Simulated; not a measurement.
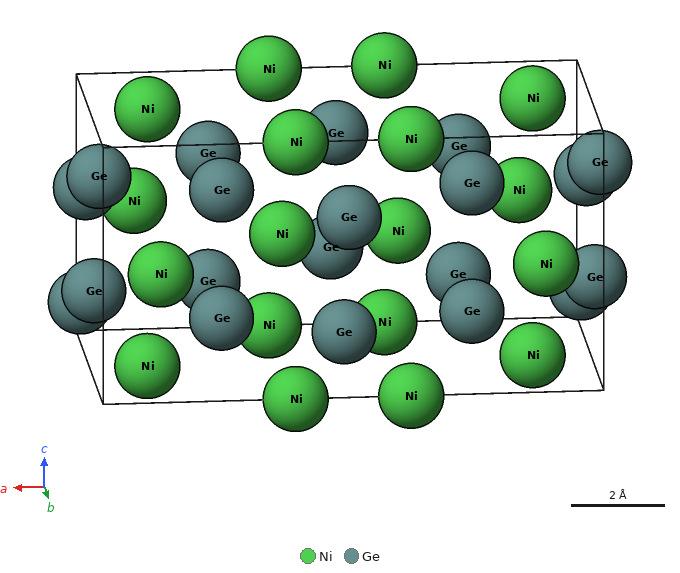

Fig. 1: The input geometry (spheres-only view of the cell 2 times as large as that of the calculation, set on its symmetry axes, seen at an oblique angle).

## Run report: NiGe2, band-structure calculation (part 1 of 2)

NiGe2 (Cmce, 12 atoms in the cell), computed with DFT r2SCAN, scalar-relativistic, plane waves, PAW, no spin polarisation.

The structure comes from a database or a generator, so it may or may not be a known phase. Figures and captions count atoms from 1; the log counts them from 0 in places.

Input file
```yaml
crystal:
  lattice:
    - [5.4659146044, -2.9043462987, 0.0]
    - [5.4659146044, 2.9043462987, 0.0]
    - [0.0, 0.0, 5.8022985137]
  atoms:
    - { symbol: Ni, position: [0.6153780366, 0.6153780366, 0.0] }
    - { symbol: Ni, position: [0.8846219634, 0.8846219634, 0.5] }
    - { symbol: Ni, position: [0.3846219634, 0.3846219634, 0.0] }
    - { symbol: Ni, position: [0.1153780366, 0.1153780366, 0.5] }
    - { symbol: Ge, position: [0.3453202624, 0.6546797376, 0.3436287452] }
    - { symbol: Ge, position: [0.1546797376, 0.8453202624, 0.8436287452] }
    - { symbol: Ge, position: [0.8453202624, 0.1546797376, 0.1563712548] }
    - { symbol: Ge, position: [0.6546797376, 0.3453202624, 0.6563712548] }
    - { symbol: Ge, position: [0.5013400459, 0.9986599541, 0.25] }
    - { symbol: Ge, position: [0.9986599541, 0.5013400459, 0.75] }
    - { symbol: Ge, position: [0.4986599541, 0.0013400459, 0.75] }
    - { symbol: Ge, position: [0.0013400459, 0.4986599541, 0.25] }
basis:
  ecutwfc: 500
kpoints:
  mp_grid: { grid: [8, 8, 8] }
  band_path:
    path:
      - [[0.0, 0.0, 0.0], [0.5, 0.5, 0.0], [0.32058479, 0.67941521, 0.0]]
      - [[-0.32058479, 0.32058479, 0.0], [0.0, 0.0, 0.0], [0.0, 0.0, 0.5], [-0.32058479, 0.32058479, 0.5]]
      - [[0.32058479, 0.67941521, 0.5], [0.5, 0.5, 0.5], [0.5, 0.5, 0.0]]
      - [[0.0, 0.0, 0.0], [0.0, 0.5, 0.0], [0.0, 0.5, 0.5], [0.0, 0.0, 0.5], [0.5, 0.5, 0.5]]
    npoints: 10
hamiltonian:
  xc: r2scan
scf:
  occupations: { method: gaussian, width: 0.1 }
  n_extra_bands: 30
output:
  forces: true
  stress: true
  eigenvalues: true
  populations: true
  dos: { projected: true, de: 0.02, nscf_kmesh: { grid: [10, 10, 10] } }
  bader: false
  write_density: true
  write_potential: true
  elf: true
  volumetric_format: npy
```

Machine: 4 threads of Intel Xeon (Granite Rapids), 176 GiB of memory available, shared host.

Launched with:
```bash
dft run input.yaml --threads 4 --pin off --max-ram 8192MiB --backend cpu --events-out ev --progress --plain --runs-dir out
```

What the program printed
```
scf.n_extra_bands = 30 over 92 filled bands (N_el = 184.0): the run solves 122 bands
Engine: dft, x86_64-unknown-linux-gnu
Pseudopotentials: kind: paw
Pseudopotential: Ni, paw, valence charge 18, recommended cutoff 500 eV (meta_gga), Ni.paw
Pseudopotential: Ge, paw, valence charge 14, recommended cutoff 500 eV (meta_gga), Ge.paw
Functional definition: r2SCAN
  parameter k0 = 0.174
  parameter k1 = 0.065
  parameter a1 = 4.9479
  exchange = r2scan_x(k0 = k0, k1 = k1, a1 = a1)
  correlation = r2scan_c
Crystal: 12 atoms, lattice volume = 184.222 Å³
Basis set: ecut = 500 eV, 4677 PW (Γ), exchange–correlation on 192×192×180 points (64 copies of the dense FFT grid, shifted against one another)
Bands: 122, of which v1, the nominal top of the filled ones, is band 92 counted from 1 (91 counted from 0)
Symmetry: 8 space group operations
Space group: Cmce (ITA 64), of the structure as read, at distance tolerance 5.7e-5 Å
k-points: 105 of 512
Non-local potential: Ni, projectors of the file, l = 0: 3, l = 1: 2, l = 2: 3, l = 3: 1
Non-local potential: Ge, projectors of the file, l = 0: 2, l = 1: 2, l = 2: 3, l = 3: 1
PAW form: soft (Blöchl's): semilocal exchange-correlation on the pseudo side does not see the compensation charge
PAW frozen core: Ni, regenerated for the run's functional (the file was generated under x = pbe(κ = 0.804, μ = 0.2195149727645171), c = pbe(β = 0.06672455060314922))
PAW frozen core: Ge, regenerated for the run's functional (the file was generated under x = pbe(κ = 0.804, μ = 0.2195149727645171), c = pbe(β = 0.06672455060314922))
PAW one-centre angular grid: Ni, 590 points (default); XC on 160 Gauss nodes
PAW one-centre angular grid: Ge, 590 points (default); XC on 160 Gauss nodes
Initial density: superposition of atomic densities (neutral atoms: chi_scale 0, normalization atom), corrected by the library's trained network
Initial wavefunctions: pseudopotential atomic-orbital guess
Functional: x = r2scan, c = r2scan; τ floored in thin density (d = 2e-4 eV/Å³)
SCF iter   1: F=—  HF=-57805.161110 eV  |F-HF|=—  |Δ(HF+E_count)|=         —  Δρ=2.75e-2  dr2=1.11e0  dr2_τ=1.97e-1  ethr=1.77e-3  ⟨swp⟩=5.0  Hψ=44255  notcnv=0  defer=1215
preconditioner: auto → Kerker (q_TF=auto, 2.728 Å⁻¹)  [metal: Δε(μ)=0.030 eV  Ē_g=21.782 eV  σ=0.100 eV  W_gap=0.16  n_scr=70 (ndim 8)  ℏωp=33.7 eV  f_vac=0.003  D(μ)=3.82/eV (n_scr^D=20)]
SCF iter   2: F=—  HF=-57805.508645 eV  |F-HF|=—  |Δ(HF+E_count)|=   3.48e-1  Δρ=3.21e-2  dr2=1.18e0  dr2_τ=6.81e-3  ethr=6.02e-4  ⟨swp⟩=2.7  Hψ=18764  notcnv=0  defer=2388
SCF iter   3: F=—  HF=-57805.373013 eV  |F-HF|=—  |Δ(HF+E_count)|=   1.36e-1  Δρ=5.20e-3  dr2=4.43e-2  dr2_τ=2.19e-4  ethr=6.02e-4  ⟨swp⟩=2.0  Hψ=13684  notcnv=0  defer=2388
SCF iter   4: F=—  HF=-57805.368422 eV  |F-HF|=—  |Δ(HF+E_count)|=   4.59e-3  Δρ=2.25e-3  dr2=4.58e-3  dr2_τ=7.82e-5  ethr=2.41e-5  ⟨swp⟩=1.5  Hψ=14926  notcnv=0  defer=2387
SCF iter   5: F=—  HF=-57805.369646 eV  |F-HF|=—  |Δ(HF+E_count)|=   1.22e-3  Δρ=1.58e-3  dr2=2.85e-3  dr2_τ=2.23e-5  ethr=2.49e-6  ⟨swp⟩=2.0  Hψ=19670  notcnv=0  defer=2387
SCF iter   6: F=—  HF=-57805.370226 eV  |F-HF|=—  |Δ(HF+E_count)|=   5.81e-4  Δρ=2.62e-4  dr2=2.02e-4  dr2_τ=4.80e-6  ethr=1.55e-6  ⟨swp⟩=2.0  Hψ=14178  notcnv=0  defer=2387
SCF iter   7: F=—  HF=-57805.370289 eV  |F-HF|=—  |Δ(HF+E_count)|=   6.29e-5  Δρ=5.81e-4  dr2=4.61e-4  dr2_τ=6.73e-7  ethr=1.10e-7  ⟨swp⟩=2.0  Hψ=18767  notcnv=0  defer=2387
SCF iter   8: F=—  HF=-57805.370230 eV  |F-HF|=—  |Δ(HF+E_count)|=   5.93e-5  Δρ=3.81e-5  dr2=2.89e-6  dr2_τ=4.30e-8  ethr=1.10e-7  ⟨swp⟩=2.0  Hψ=13069  notcnv=0  defer=2387
SCF iter   9: F=—  HF=-57805.370170 eV  |F-HF|=—  |Δ(HF+E_count)|=   5.98e-5  Δρ=3.44e-5  dr2=1.71e-6  dr2_τ=1.08e-8  ethr=1.57e-9  ⟨swp⟩=2.0  Hψ=18501  notcnv=0  defer=2387
SCF iter  10: F=-57805.370170 eV  HF=-57805.370170 eV  |F-HF|=2.66e-8  |Δ(HF+E_count)|=   3.26e-7  Δρ=7.36e-6  dr2=8.04e-8  dr2_τ=8.72e-10  ethr=5.43e-11  ⟨swp⟩=13.8  Hψ=106433  notcnv=0
SCF 1 converged in 10 iterations: F = -57805.370170 eV  dr2 = 8.04e-8
  greatest PAW one-centre occupation: 1.001 electrons in one spin orbital (limit 2), on the Ni atom at site 3 (counted from 0), in its partial waves of l = 1
```

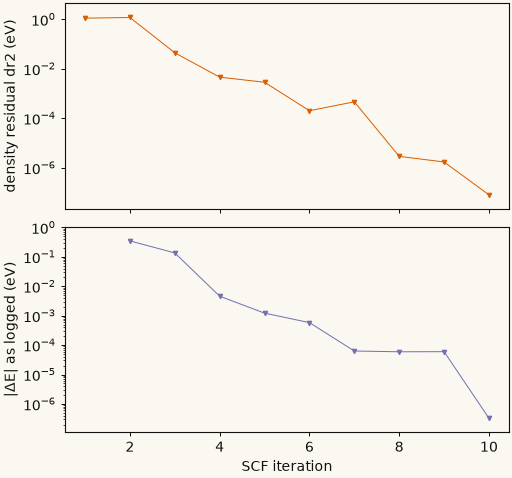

Fig. 2: Convergence of the self-consistent field: density residual dr2 and size of the energy change against the SCF iteration. The residual comes down, with one marked jump up, by a factor of about 2.5, at step 7.

```
NSCF: frozen V_eff on 114 k-points
NSCF: frozen V_eff on 186 k-points
SCF converged after 10 iterations
Free energy (F): -57805.370170 eV
Harris-Foulkes:  -57805.370170 eV  (|F-HF|=2.66e-8)
Internal energy: -57805.349893 eV  (E = F + TS)
E sigma→0 (E₀):  -57805.360032 eV
Entropy (-TS):   -0.020276 eV (-1.690 meV/atom)
Fermi energy:    13.553607 eV
--- Per-component energies (eV) ---
  E_band       = -2304.180984
  E_kinetic    = 2023.271614
  E_local      = -33514.301034  (includes V_loc(G=0)·N_el)
  E_nonlocal   = 5922.687896
  E_hartree    = 14533.215724
  E_xc         = -869.428172
  E_vxc        = -1015.008285  (∫ρ·V_xc dr)
  E_paw        = -22853.278243  (= ΣΔE_a)
  E_vpaw       = -4853.453999  (= ΣTr[D̂ρ^β])
  E_aug_tail   = 0.001041  (compensation charges beyond the density's cutoff)
  E_vtau       = 66.193316  (kinetic-family band-sum trace: ∫τ·v_τ [+ j·A + Jᵃ·Aᵃ] dr)
  E_ewald      = -23037.632319
  E_core_change = -9.886400  (= ΣΔE_core)
  E_smearing   = -0.020276  (= −TS)
  E_closure    = -0.000000  (closes the sum)
  Σ components = -57805.370170   (vs F -57805.370170, Δ=0.00e0)
--- Forces (eV/Å), atoms counted from 1 ---
  atom   1  Ni    -0.01686543    -0.00000000     0.00000000
  atom   2  Ni     0.01686543    -0.00000000    -0.00000000
  atom   3  Ni     0.01686543     0.00000000     0.00000000
  atom   4  Ni    -0.01686543     0.00000000     0.00000000
  atom   5  Ge     0.00000000     0.02337645    -0.03849810
  atom   6  Ge    -0.00000000    -0.02337645    -0.03849810
  atom   7  Ge     0.00000000     0.02337645     0.03849810
  atom   8  Ge    -0.00000000    -0.02337645     0.03849810
  atom   9  Ge     0.00000000    -0.08342289     0.00000000
  atom  10  Ge     0.00000000     0.08342289     0.00000000
  atom  11  Ge    -0.00000000     0.08342289    -0.00000000
  atom  12  Ge    -0.00000000    -0.08342289    -0.00000000
  max |Σ_I F_I| component: 2.43e-17 eV/Å
--- Stress (GPa, compression-positive) ---
       -4.305655      -0.000000       0.000000
       -0.000000      -4.252830      -0.000000
        0.000000      -0.000000      -4.315352
  P = ⅓ Tr σ = -4.2913 GPa (-42.913 kbar)
--- Band table (eV; the first three rows and the last of 105) ---
  k-point 0: bands = ["-93.6823", "-93.6823", "-93.6774", "-93.6774", "-52.6354", "-52.6354", "-52.6302", "-52.6302", "-52.6183", "-52.6183", "-52.6132", "-52.6131", "-52.6129", "-52.6128", "-52.5601", "-52.5601", "-12.0802", "-12.0585", "-12.0287", "-12.0173", "-12.0145", "-11.9969", "-11.9931", "-11.9899", "-11.9898", "-11.9889", "-11.9740", "-11.9735", "-11.9710", "-11.9691", "-11.9679", "-11.9602", "-11.9549", "-11.9532", "-11.9341", "-11.9282", "-11.9271", "-11.9223", "-11.9221", "-11.9205", "-11.9203", "-11.9184", "-11.9154", "-11.9127", "-11.8924", "-11.8921", "-11.8876", "-11.8831", "-11.8794", "-11.8763", "-11.8705", "-11.8658", "-11.8646", "-11.8505", "-11.8395", "-11.8192", "-0.2532", "3.4275", "3.7510", "4.3242", "4.4913", "4.7274", "6.5458", "6.5574", "6.7233", "7.0025", "7.6982", "8.3649", "9.3893", "9.4262", "9.4606", "9.5246", "9.7965", "10.0281", "10.4138", "10.6632", "10.6958", "10.9360", "11.0212", "11.0888", "11.2007", "11.3297", "11.5567", "11.5605", "11.6081", "11.7074", "12.0923", "12.2103", "12.2311", "12.3786", "12.5242", "12.8806", "12.9846", "13.1192", "13.3969", "14.7490", "15.9383", "16.4479", "16.4854", "18.3566", "18.3805", "18.4610", "18.8290", "19.5821", "19.6033", "20.0881", "21.1636", "21.2072", "21.6455", "21.7569", "21.7898", "21.8078", "22.4229", "22.6266", "23.5473", "23.5945", "23.6645", "24.0745", "24.7093", "24.9108", "25.3292", "25.4827"]
  k-point 1: bands = ["-93.6823", "-93.6823", "-93.6774", "-93.6774", "-52.6354", "-52.6354", "-52.6302", "-52.6302", "-52.6183", "-52.6183", "-52.6132", "-52.6131", "-52.6129", "-52.6128", "-52.5601", "-52.5601", "-12.0793", "-12.0595", "-12.0279", "-12.0164", "-12.0110", "-12.0013", "-12.0003", "-11.9881", "-11.9835", "-11.9814", "-11.9739", "-11.9733", "-11.9724", "-11.9660", "-11.9660", "-11.9612", "-11.9555", "-11.9535", "-11.9351", "-11.9271", "-11.9259", "-11.9257", "-11.9233", "-11.9211", "-11.9193", "-11.9174", "-11.9165", "-11.9097", "-11.8937", "-11.8922", "-11.8877", "-11.8839", "-11.8833", "-11.8778", "-11.8667", "-11.8654", "-11.8650", "-11.8505", "-11.8431", "-11.8231", "-0.1817", "2.9671", "3.8037", "4.3856", "4.7595", "4.7778", "6.3842", "6.6301", "6.8189", "7.0138", "7.6852", "8.2072", "9.2752", "9.3828", "9.4314", "9.6208", "9.9208", "9.9351", "10.4332", "10.5595", "10.7712", "10.9385", "11.0830", "11.1016", "11.1418", "11.3227", "11.5194", "11.6278", "11.6695", "11.7005", "11.7430", "12.0577", "12.1380", "12.4442", "12.7688", "13.1710", "13.1925", "13.2237", "13.7758", "14.9767", "16.2614", "16.4702", "16.5062", "17.5084", "18.2666", "18.4827", "18.8516", "19.6316", "19.6498", "20.1470", "20.6863", "20.9245", "21.0441", "21.4548", "21.5385", "21.7799", "22.4254", "22.4595", "23.3627", "23.7645", "23.8786", "24.3332", "24.5279", "24.8173", "24.8186", "25.1707"]
```
